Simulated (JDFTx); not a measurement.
## Geometry relaxation of PbS (part 1 of 3)

System: PbS (Cmcm, 4 atoms in the cell).
Method: Kohn-Sham DFT of a periodic cell, LDA, PseudoDojo-SR-LDA-0.4.1-standard, no spin polarisation (JDFTx 1.7.0 (patched build)).

The structure derives from a Materials Project entry.

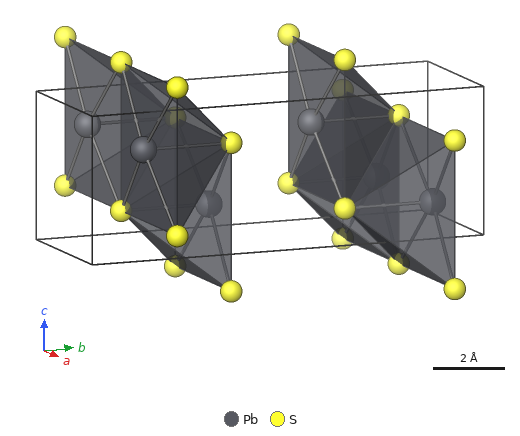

Figure 1. The input geometry (polyhedral view of the cell 2 times as large as that of the calculation, set on its symmetry axes, seen slightly off an axis; polyhedra are completed across the faces of the cell).

## Input
```
include PbS.lattice
coords-type Lattice
include PbS.ionpos

ion-species pseudo/Pb.upf
ion-species pseudo/S.upf
elec-cutoff 28 224
elec-ex-corr lda-PW
kpoint-folding 4 4 3
elec-smearing Fermi 0.0018374661
elec-n-bands 27
electronic-SCF nIterations 100 energyDiffThreshold 1e-09
electronic-minimize nIterations 30 energyDiffThreshold 1e-7
forces-output-coords Cartesian
lattice-minimize nIterations 40 energyDiffThreshold 1e-6

dump-name run.$VAR
dump End Ecomponents EigStats BandEigs Kpoints Forces Stress
```

## File PbS.lattice
```
lattice \
    3.9305409457     3.9305409457     0.0000000000 \
  -11.3219102062    11.3219102062     0.0000000000 \
    0.0000000000     0.0000000000     8.0867445760
```

## File PbS.ionpos
```
ion Pb     0.1305633500     0.8694366500     0.2500000000 1
ion Pb     0.8694366500     0.1305633500     0.7500000000 1
ion S      0.3547970900     0.6452029100     0.2500000000 1
ion S      0.6452029100     0.3547970900     0.7500000000 1
```

Machine: 1 thread of Intel Xeon (Sapphire Rapids), 16 GiB of memory available, shared host.

Command:
```bash
jdftx -c 1 -i PbS.in -o PbS.out
```

## Output
```
*************** JDFTx 1.7.0 (patched build) ***************

Input parsed successfully to the following command list (including defaults):
[... the input with its defaults ...]

---------- Setting up symmetries ----------

Non-trivial transmission matrix:
[   0   0   1  ]
[   0   1   1  ]
[  -1   0   0  ]
with reduced lattice vectors:
[      0.000000      3.930541      7.861082  ]
[      0.000000     11.321910      0.000000  ]
[     -8.086745      0.000000      0.000000  ]

Found 8 point-group symmetries of the bravais lattice
Found 8 space-group symmetries with basis
Applied RMS atom displacement 0 bohrs to make symmetries exact.

---------- Initializing the Grid ----------
R =
[      3.93054      3.93054            0  ]
[     -11.3219      11.3219            0  ]
[            0            0      8.08674  ]
unit cell volume = 719.74
G =
[   0.799277  -0.277479          0  ]
[   0.799277   0.277479         -0  ]
[         -0          0   0.776973  ]
Minimum fftbox size, Smin = [  84  84  56  ]
Chosen fftbox size, S = [  84  84  56  ]

---------- Initializing tighter grid for wavefunction operations ----------
R =
[      3.93054      3.93054            0  ]
[     -11.3219      11.3219            0  ]
[            0            0      8.08674  ]
unit cell volume = 719.74
G =
[   0.799277  -0.277479          0  ]
[   0.799277   0.277479         -0  ]
[         -0          0   0.776973  ]
Minimum fftbox size, Smin = [  60  60  40  ]
Chosen fftbox size, S = [  60  60  40  ]

---------- Exchange Correlation functional ----------
Initalized Slater LDA exchange.
Initalized Perdew-Wang LDA correlation.

---------- Setting up pseudopotentials ----------
Width of ionic core gaussian charges (only for fluid interactions / plotting) set to 0

Reading pseudopotential file 'pseudo/Pb.upf':
  'Pb' pseudopotential, 'SLA  PW   NOGX NOGC' functional
  Generated using ONCVPSP code by D. R. Hamann
  14 valence electrons, 3 orbitals, 6 projectors, 1001 radial grid points, with lMax = 2
    5D    l: 2   occupation: 10.0   eigenvalue: -0.782505
    6S    l: 0   occupation:  2.0   eigenvalue: -0.452800
    6P    l: 1   occupation:  2.0   eigenvalue: -0.136146
  Core radius for overlap checks: 2.30 bohrs.

Reading pseudopotential file 'pseudo/S.upf':
  'S' pseudopotential, 'SLA  PW   NOGX NOGC' functional
  Generated using ONCVPSP code by D. R. Hamann
  6 valence electrons, 2 orbitals, 6 projectors, 1001 radial grid points, with lMax = 2
    3S    l: 0   occupation:  2.0   eigenvalue: -0.635064
    3P    l: 1   occupation:  4.0   eigenvalue: -0.261175
  Core radius for overlap checks: 1.67 bohrs.

Initialized 2 species with 4 total atoms.

Folded 1 k-points by 4x4x3 to 48 k-points.

---------- Setting up k-points, bands, fillings ----------
Reduced to 14 k-points under symmetry.
Computing the number of bands and number of electrons
Calculating initial fillings.
nElectrons:  40.000000   nBands: 27   nStates: 14

----- Setting up reduced wavefunction bases (one per k-point) -----
average nbasis = 5091.146 , ideal nbasis = 5093.388

---------- Setting up ewald sum ----------
Optimum gaussian width for ewald sums = 2.837649 bohr.
Real space sum over 1331 unit cells with max indices [  5  5  5  ]
Reciprocal space sum over 3757 terms with max indices [  8  8  6  ]

---------- Allocating electronic variables ----------
Initializing wave functions:  linear combination of atomic orbitals
Note: number of bands (27) exceeds available atomic orbitals (26)
Pb pseudo-atom occupations:   s ( 2 )  p ( 2 )  d ( 10 )
S pseudo-atom occupations:   s ( 2 )  p ( 4 )
	FillingsUpdate:  mu: +0.341780862  nElectrons: 40.000000
LCAOMinimize: Iter:   0  F: -141.4906453093436483  |grad|_K:  5.512e-03  alpha:  1.000e+00
	FillingsUpdate:  mu: +0.317184364  nElectrons: 40.000000
LCAOMinimize: Iter:   1  F: -141.5551440940664349  |grad|_K:  1.967e-03  alpha:  2.860e-01  linmin: -3.634e-01  cgtest:  8.827e-01
LCAOMinimize: Encountered beta<0, resetting CG.
[... 10 lines of inner loops ...]
LCAOMinimize: Iter:   6  F: -141.5635331730568112  |grad|_K:  3.597e-07  alpha:  8.057e-01  linmin:  3.530e-04  cgtest:  8.202e-03
	FillingsUpdate:  mu: +0.311072221  nElectrons: 40.000000
LCAOMinimize: Iter:   7  F: -141.5635331734058298  |grad|_K:  1.483e-07  alpha:  5.288e-01  linmin: -1.742e-04  cgtest:  1.543e-03
LCAOMinimize: Converged (|Delta F|<1.000000e-06 for 2 iters).

--------- Lattice Minimization ---------

-------- Electronic minimization -----------
Will mix electronic density at each iteration.
	FillingsUpdate:  mu: +0.311072221  nElectrons: 40.000000
	FillingsUpdate:  mu: +0.296685090  nElectrons: 40.000000
SCF: Cycle:  0   F: -141.622971695574620   dF: -5.944e-02   |Residual|: 8.579e-02   |deigs|: 5.702e-02
	FillingsUpdate:  mu: +0.292992760  nElectrons: 40.000000
SCF: Cycle:  1   F: -141.640169836035795   dF: -1.720e-02   |Residual|: 2.753e-02   |deigs|: 7.369e-03
	FillingsUpdate:  mu: +0.292175521  nElectrons: 40.000000
SCF: Cycle:  2   F: -141.642571140174397   dF: -2.401e-03   |Residual|: 8.739e-03   |deigs|: 1.718e-03
	FillingsUpdate:  mu: +0.292179302  nElectrons: 40.000000
SCF: Cycle:  3   F: -141.642712715420060   dF: -1.416e-04   |Residual|: 3.623e-03   |deigs|: 8.233e-04
	FillingsUpdate:  mu: +0.292077715  nElectrons: 40.000000
SCF: Cycle:  4   F: -141.642733469499461   dF: -2.075e-05   |Residual|: 9.496e-04   |deigs|: 2.198e-04
	FillingsUpdate:  mu: +0.292094883  nElectrons: 40.000000
SCF: Cycle:  5   F: -141.642736236036143   dF: -2.767e-06   |Residual|: 2.866e-04   |deigs|: 6.985e-05
	FillingsUpdate:  mu: +0.292101039  nElectrons: 40.000000
SCF: Cycle:  6   F: -141.642737951524538   dF: -1.715e-06   |Residual|: 1.400e-04   |deigs|: 6.968e-05
	FillingsUpdate:  mu: +0.292103395  nElectrons: 40.000000
SCF: Cycle:  7   F: -141.642738456204540   dF: -5.047e-07   |Residual|: 6.725e-05   |deigs|: 3.359e-05
	FillingsUpdate:  mu: +0.292103958  nElectrons: 40.000000
SCF: Cycle:  8   F: -141.642738840375614   dF: -3.842e-07   |Residual|: 1.964e-05   |deigs|: 3.979e-05
	FillingsUpdate:  mu: +0.292103576  nElectrons: 40.000000
SCF: Cycle:  9   F: -141.642738940464341   dF: -1.001e-07   |Residual|: 1.570e-05   |deigs|: 1.308e-05
	FillingsUpdate:  mu: +0.292103740  nElectrons: 40.000000
SCF: Cycle: 10   F: -141.642739025484389   dF: -8.502e-08   |Residual|: 1.525e-05   |deigs|: 1.811e-05
	FillingsUpdate:  mu: +0.292103745  nElectrons: 40.000000
SCF: Cycle: 11   F: -141.642739046703326   dF: -2.122e-08   |Residual|: 9.090e-06   |deigs|: 7.320e-06
	FillingsUpdate:  mu: +0.292103644  nElectrons: 40.000000
SCF: Cycle: 12   F: -141.642739065343733   dF: -1.864e-08   |Residual|: 7.527e-06   |deigs|: 9.851e-06
	FillingsUpdate:  mu: +0.292103663  nElectrons: 40.000000
SCF: Cycle: 13   F: -141.642739069186888   dF: -3.843e-09   |Residual|: 5.324e-06   |deigs|: 3.228e-06
	FillingsUpdate:  mu: +0.292103713  nElectrons: 40.000000
SCF: Cycle: 14   F: -141.642739072629297   dF: -3.442e-09   |Residual|: 2.836e-06   |deigs|: 3.159e-06
	FillingsUpdate:  mu: +0.292103732  nElectrons: 40.000000
SCF: Cycle: 15   F: -141.642739073448325   dF: -8.190e-10   |Residual|: 1.758e-06   |deigs|: 1.760e-06
	FillingsUpdate:  mu: +0.292103736  nElectrons: 40.000000
SCF: Cycle: 16   F: -141.642739074223982   dF: -7.757e-10   |Residual|: 7.055e-07   |deigs|: 2.303e-06
SCF: Converged (|Delta E|<1.000000e-09 for 2 iters).

Setting wave functions to eigenvectors of Hamiltonian
# Lattice vectors:
R =
[      3.93054      3.93054            0  ]
[     -11.3219      11.3219            0  ]
[            0            0      8.08674  ]
unit cell volume = 719.74

# Strain tensor in Cartesian coordinates:
[            0            0            0  ]
[            0            0            0  ]
[            0            0            0  ]

# Stress tensor in Cartesian coordinates [Eh/a0^3]:
[  0.000136208            0            0  ]
[            0  8.55894e-05            0  ]
[            0            0  0.000133786  ]

# Ionic positions in lattice coordinates:
ion Pb   0.130563350000000   0.869436650000000   0.250000000000000 1
ion Pb   0.869436650000000   0.130563350000000   0.750000000000000 1
ion S   0.354797090000000   0.645202910000000   0.250000000000000 1
ion S   0.645202910000000   0.354797090000000   0.750000000000000 1

# Forces in Cartesian coordinates:
force Pb  -0.000000000000000  -0.002053176686911   0.000000000000000 1
force Pb   0.000000000000000   0.002053176686911  -0.000000000000000 1
force S  -0.000000000000000  -0.001264855989464   0.000000000000000 1
force S   0.000000000000001   0.001264855989464  -0.000000000000000 1

# Energy components:
   Eewald =     -109.4852571242296051
       EH =       31.6072667677991994
     Eloc =      -90.1604754656700038
      Enl =      -25.5150312389992244
      Exc =      -45.7759690839123792
 Exc_core =       21.0666849188915641
       KE =       76.6200422145305424
-------------------------------------
     Etot =     -141.6427390115899243
       TS =        0.0000000626340466
-------------------------------------
        F =     -141.6427390742239822

LatticeMinimize: Iter:   0  F: -141.642739074223982  |grad|_K:  1.715e-02

#--- Lowdin population analysis ---
# oxidation-state Pb +0.441 +0.441
# oxidation-state S -0.390 -0.390

-------- Electronic minimization -----------
Will mix electronic density at each iteration.
	FillingsUpdate:  mu: +0.292103736  nElectrons: 40.000000
	FillingsUpdate:  mu: +0.293835763  nElectrons: 40.000000
SCF: Cycle:  0   F: -141.643023770640298   dF: -5.034e-06   |Residual|: 5.669e-04   |deigs|: 2.247e-06
	FillingsUpdate:  mu: +0.293839264  nElectrons: 40.000000
SCF: Cycle:  1   F: -141.643025518280211   dF: -1.748e-06   |Residual|: 2.241e-04   |deigs|: 7.114e-05
	FillingsUpdate:  mu: +0.293834019  nElectrons: 40.000000
SCF: Cycle:  2   F: -141.643025742758368   dF: -2.245e-07   |Residual|: 9.575e-05   |deigs|: 3.725e-05
	FillingsUpdate:  mu: +0.293830068  nElectrons: 40.000000
SCF: Cycle:  3   F: -141.643025770625115   dF: -2.787e-08   |Residual|: 4.533e-05   |deigs|: 1.162e-05
	FillingsUpdate:  mu: +0.293828018  nElectrons: 40.000000
SCF: Cycle:  4   F: -141.643025776054969   dF: -5.430e-09   |Residual|: 1.916e-05   |deigs|: 1.182e-06
	FillingsUpdate:  mu: +0.293828194  nElectrons: 40.000000
SCF: Cycle:  5   F: -141.643025777385503   dF: -1.331e-09   |Residual|: 8.153e-06   |deigs|: 1.489e-06
	FillingsUpdate:  mu: +0.293828167  nElectrons: 40.000000
SCF: Cycle:  6   F: -141.643025777747624   dF: -3.621e-10   |Residual|: 3.393e-06   |deigs|: 1.571e-06
	FillingsUpdate:  mu: +0.293828190  nElectrons: 40.000000
SCF: Cycle:  7   F: -141.643025777864381   dF: -1.168e-10   |Residual|: 1.675e-06   |deigs|: 6.258e-07
SCF: Converged (|Delta E|<1.000000e-09 for 2 iters).

Setting wave functions to eigenvectors of Hamiltonian
LatticeMinimize: 	Wolfe criterion not satisfied: alpha: 1  (E-E0)/|gdotd0|: -0.975188  gdotd/gdotd0: 0.949436 (taking cubic step)

-------- Electronic minimization -----------
Will mix electronic density at each iteration.
	FillingsUpdate:  mu: +0.293828190  nElectrons: 40.000000
	FillingsUpdate:  mu: +0.297320363  nElectrons: 40.000000
SCF: Cycle:  0   F: -141.643547675825062   dF: -2.180e-05   |Residual|: 1.146e-03   |deigs|: 7.815e-06
	FillingsUpdate:  mu: +0.297328141  nElectrons: 40.000000
SCF: Cycle:  1   F: -141.643553297799485   dF: -5.622e-06   |Residual|: 4.699e-04   |deigs|: 1.453e-04
	FillingsUpdate:  mu: +0.297316117  nElectrons: 40.000000
SCF: Cycle:  2   F: -141.643554276427409   dF: -9.786e-07   |Residual|: 1.878e-04   |deigs|: 7.831e-05
	FillingsUpdate:  mu: +0.297307394  nElectrons: 40.000000
SCF: Cycle:  3   F: -141.643554365971767   dF: -8.954e-08   |Residual|: 9.178e-05   |deigs|: 1.479e-05
	FillingsUpdate:  mu: +0.297303820  nElectrons: 40.000000
SCF: Cycle:  4   F: -141.643554384024384   dF: -1.805e-08   |Residual|: 3.551e-05   |deigs|: 3.481e-06
	FillingsUpdate:  mu: +0.297303380  nElectrons: 40.000000
SCF: Cycle:  5   F: -141.643554388290028   dF: -4.266e-09   |Residual|: 1.637e-05   |deigs|: 1.783e-06
	FillingsUpdate:  mu: +0.297303598  nElectrons: 40.000000
SCF: Cycle:  6   F: -141.643554389263784   dF: -9.738e-10   |Residual|: 5.741e-06   |deigs|: 3.743e-06
	FillingsUpdate:  mu: +0.297303616  nElectrons: 40.000000
SCF: Cycle:  7   F: -141.643554389580089   dF: -3.163e-10   |Residual|: 2.402e-06   |deigs|: 5.924e-07
SCF: Converged (|Delta E|<1.000000e-09 for 2 iters).

Setting wave functions to eigenvectors of Hamiltonian
# Lattice vectors:
R =
[      3.91616      3.91616            0  ]
[     -11.2959      11.2959            0  ]
[            0            0      8.05768  ]
unit cell volume = 712.886

# Strain tensor in Cartesian coordinates:
[  -0.00365901            0            0  ]
[            0  -0.00229991            0  ]
[            0            0    -0.003594  ]

# Stress tensor in Cartesian coordinates [Eh/a0^3]:
[  0.000118409            0            0  ]
[            0  7.05038e-05            0  ]
[            0            0   0.00011596  ]

# Ionic positions in lattice coordinates:
ion Pb   0.130835507350602   0.869164492649398   0.250000000000000 1
ion Pb   0.869164492649398   0.130835507350602   0.750000000000000 1
ion S   0.354964752070771   0.645035247929229   0.250000000000000 1
ion S   0.645035247929229   0.354964752070771   0.750000000000000 1

# Forces in Cartesian coordinates:
force Pb  -0.000000000000000  -0.000831809722806  -0.000000000000000 1
force Pb  -0.000000000000000   0.000831809722806   0.000000000000000 1
force S   0.000000000000000  -0.001884399015017   0.000000000000000 1
force S  -0.000000000000000   0.001884399015017  -0.000000000000000 1

# Energy components:
   Eewald =     -109.8187553755334989
       EH =       31.4509480604640039
     Eloc =      -89.6837046946700838
      Enl =      -25.5096702377274518
      Exc =      -45.7863981564382740
 Exc_core =       21.0666849405851373
       KE =       76.6373411453051574
-------------------------------------
     Etot =     -141.6435543180150205
       TS =        0.0000000715650626
-------------------------------------
        F =     -141.6435543895800890

LatticeMinimize: Iter:   1  F: -141.643554389580089  |grad|_K:  1.462e-02  alpha:  3.000e+00  linmin: -4.979e-01

#--- Lowdin population analysis ---
# oxidation-state Pb +0.438 +0.438
# oxidation-state S -0.387 -0.387

-------- Electronic minimization -----------
Will mix electronic density at each iteration.
	FillingsUpdate:  mu: +0.297303616  nElectrons: 40.000000
	FillingsUpdate:  mu: +0.320001836  nElectrons: 40.000000
SCF: Cycle:  0   F: -141.642123775451722   dF: -1.994e-02   |Residual|: 5.814e-02   |deigs|: 7.319e-04
	FillingsUpdate:  mu: +0.319508568  nElectrons: 40.000000
SCF: Cycle:  1   F: -141.645066666107340   dF: -2.943e-03   |Residual|: 2.306e-02   |deigs|: 1.616e-03
	FillingsUpdate:  mu: +0.318961324  nElectrons: 40.000000
SCF: Cycle:  2   F: -141.645589433978415   dF: -5.228e-04   |Residual|: 5.882e-03   |deigs|: 9.988e-04
	FillingsUpdate:  mu: +0.318840956  nElectrons: 40.000000
SCF: Cycle:  3   F: -141.645625656720739   dF: -3.622e-05   |Residual|: 1.936e-03   |deigs|: 1.781e-04
	FillingsUpdate:  mu: +0.318791109  nElectrons: 40.000000
SCF: Cycle:  4   F: -141.645628417077887   dF: -2.760e-06   |Residual|: 6.391e-04   |deigs|: 6.531e-05
	FillingsUpdate:  mu: +0.318795954  nElectrons: 40.000000
SCF: Cycle:  5   F: -141.645629055974098   dF: -6.389e-07   |Residual|: 1.929e-04   |deigs|: 1.187e-05
	FillingsUpdate:  mu: +0.318794753  nElectrons: 40.000000
SCF: Cycle:  6   F: -141.645629187387186   dF: -1.314e-07   |Residual|: 6.718e-05   |deigs|: 6.428e-06
	FillingsUpdate:  mu: +0.318791940  nElectrons: 40.000000
SCF: Cycle:  7   F: -141.645629258310436   dF: -7.092e-08   |Residual|: 4.309e-05   |deigs|: 7.104e-06
	FillingsUpdate:  mu: +0.318792143  nElectrons: 40.000000
SCF: Cycle:  8   F: -141.645629286176870   dF: -2.787e-08   |Residual|: 1.936e-05   |deigs|: 6.743e-07
	FillingsUpdate:  mu: +0.318792486  nElectrons: 40.000000
SCF: Cycle:  9   F: -141.645629300747970   dF: -1.457e-08   |Residual|: 1.446e-05   |deigs|: 6.966e-07
	FillingsUpdate:  mu: +0.318792713  nElectrons: 40.000000
SCF: Cycle: 10   F: -141.645629306213323   dF: -5.465e-09   |Residual|: 6.759e-06   |deigs|: 7.559e-07
	FillingsUpdate:  mu: +0.318792764  nElectrons: 40.000000
SCF: Cycle: 11   F: -141.645629309938926   dF: -3.726e-09   |Residual|: 9.195e-06   |deigs|: 6.463e-07
	FillingsUpdate:  mu: +0.318792662  nElectrons: 40.000000
SCF: Cycle: 12   F: -141.645629310422350   dF: -4.834e-10   |Residual|: 1.708e-05   |deigs|: 3.143e-07
	FillingsUpdate:  mu: +0.318792748  nElectrons: 40.000000
SCF: Cycle: 13   F: -141.645629311035350   dF: -6.130e-10   |Residual|: 1.795e-05   |deigs|: 1.899e-07
SCF: Converged (|Delta E|<1.000000e-09 for 2 iters).

Setting wave functions to eigenvectors of Hamiltonian
# Lattice vectors:
R =
[      3.85783      3.85783            0  ]
[     -11.1968      11.1968            0  ]
[            0            0      7.94021  ]
unit cell volume = 685.958

# Strain tensor in Cartesian coordinates:
[   -0.0184996            0            0  ]
[            0   -0.0110531            0  ]
[            0            0   -0.0181202  ]

# Stress tensor in Cartesian coordinates [Eh/a0^3]:
[  4.04253e-05            0            0  ]
[            0   2.5894e-05            0  ]
[            0            0  3.60854e-05  ]

# Ionic positions in lattice coordinates:
ion Pb   0.131243002637853   0.868756997362147   0.250000000000000 1
ion Pb   0.868756997362147   0.131243002637853   0.750000000000000 1
ion S   0.356243931498060   0.643756068501940   0.250000000000000 1
ion S   0.643756068501940   0.356243931498060   0.750000000000000 1

# Forces in Cartesian coordinates:
force Pb  -0.000000000000001   0.002572363767156  -0.000000000000000 1
force Pb  -0.000000000000000  -0.002572363767156  -0.000000000000000 1
force S  -0.000000000000000  -0.003096327795926   0.000000000000000 1
force S   0.000000000000000   0.003096327795926   0.000000000000000 1

# Energy components:
   Eewald =     -111.2787209591359527
       EH =       30.7177521351379674
     Eloc =      -87.5389688859983863
      Enl =      -25.4897942533624935
      Exc =      -45.8259876154480494
 Exc_core =       21.0666850224704376
       KE =       76.7034053897524473
```
